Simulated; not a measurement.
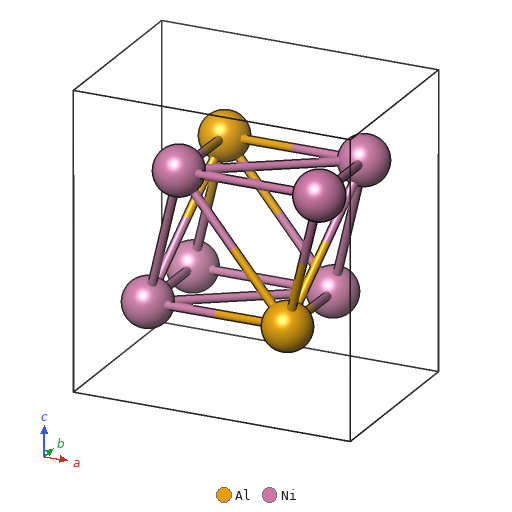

System: AlNi₃, space group P6_3/mmc (No. 194). The picture shows the conventional cell.

The given structure:
```cif
data_structure
_symmetry_space_group_name_H-M 'P 1'
_symmetry_Int_Tables_number 1
_cell_length_a 5.0101
_cell_length_b 5.0101
_cell_length_c 4.0408
_cell_angle_alpha 90.000
_cell_angle_beta 90.000
_cell_angle_gamma 120.000
_cell_volume 87.84
loop_
_atom_site_label
_atom_site_type_symbol
_atom_site_fract_x
_atom_site_fract_y
_atom_site_fract_z
_atom_site_occupancy
Al1 Al 0.66667 0.33333 0.25000 1
Al2 Al 0.33333 0.66667 0.75000 1
Ni1 Ni 0.32867 0.16434 0.75000 1
Ni2 Ni 0.83566 0.16434 0.75000 1
Ni3 Ni 0.83566 0.67133 0.75000 1
Ni4 Ni 0.67133 0.83566 0.25000 1
Ni5 Ni 0.16434 0.83566 0.25000 1
Ni6 Ni 0.16434 0.32867 0.25000 1
```

Calculation: third-order Birch-Murnaghan fit to density functional energies at scaled volumes of the given relaxed cell, shape and atoms relaxed at each volume (as far as symmetry leaves them free); energies count from the fitted minimum; plane waves with PAW datasets, Γ-centred k mesh. Level: r2SCAN, collinear spin.

- wave cutoff: 500 eV
- k mesh: 12×12×10
- occupations: Gaussian
- smearing width: 0.1 eV

Predict the energy above the minimum, pressure and largest moment against volume. The volume takes the values 9.992, 10.321, 10.650, 10.980, 11.309, 11.639 Å³/atom.

A third-order Birch–Murnaghan fit gives V0 = 10.98 Å³/atom, B0 = 201 GPa and B′ = 4.6. The energy above the minimum is 66.3 meV/atom at volume 9.992 Å³/atom and 22.2 meV/atom at 11.639 Å³/atom; the lowest computed point is at volume 10.980 Å³/atom (0.0 meV/atom). The pressure falls from 23.49 GPa at volume 9.992 Å³/atom to −10.22 GPa at 11.639 Å³/atom, and changes sign near 10.98 Å³/atom. The largest moment rises from 0.28 μB at volume 9.992 Å³/atom to 0.36 μB at 11.639 Å³/atom.

| volume (Å³/atom) | energy above the minimum (meV/atom) | pressure (GPa) | largest moment (μB) |
| --- | --- | --- | --- |
| 9.992 | 66.3 | 23.49 | 0.28 |
| 10.321 | 27.7 | 14.31 | 0.30 |
| 10.650 | 6.5 | 6.56 | 0.31 |
| 10.980 | 0.0 | 0.00 | 0.33 |
| 11.309 | 5.9 | −5.54 | 0.34 |
| 11.639 | 22.2 | −10.22 | 0.36 |

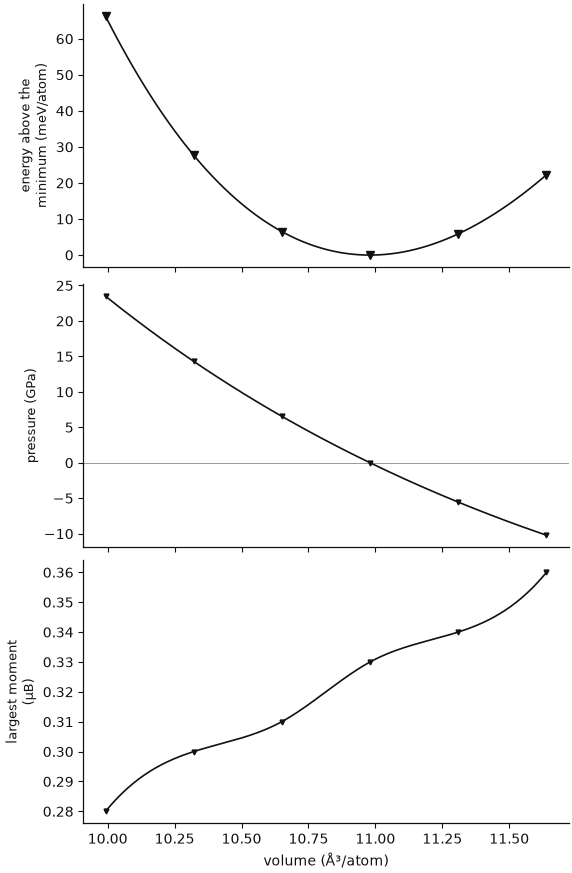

Caveats: state may not be the lowest.

Wall times with 8 atoms in the input, where recorded: r2SCAN fixed-volume relaxation (5 runs), 4.5 to 5.4 min each on 2 threads of virtual AMD Turin (Zen 5); r2SCAN cell relaxation, 9.6 min on 2 threads of Arm Neoverse V1. Launch command: `dft run input.yaml --threads 2 --pin off --max-ram 5120MiB --backend cpu --events-out ev --progress --plain --runs-dir out`. The times give a sense of scale, and aren't a controlled comparison. The hosts were shared, and the program was a development build.
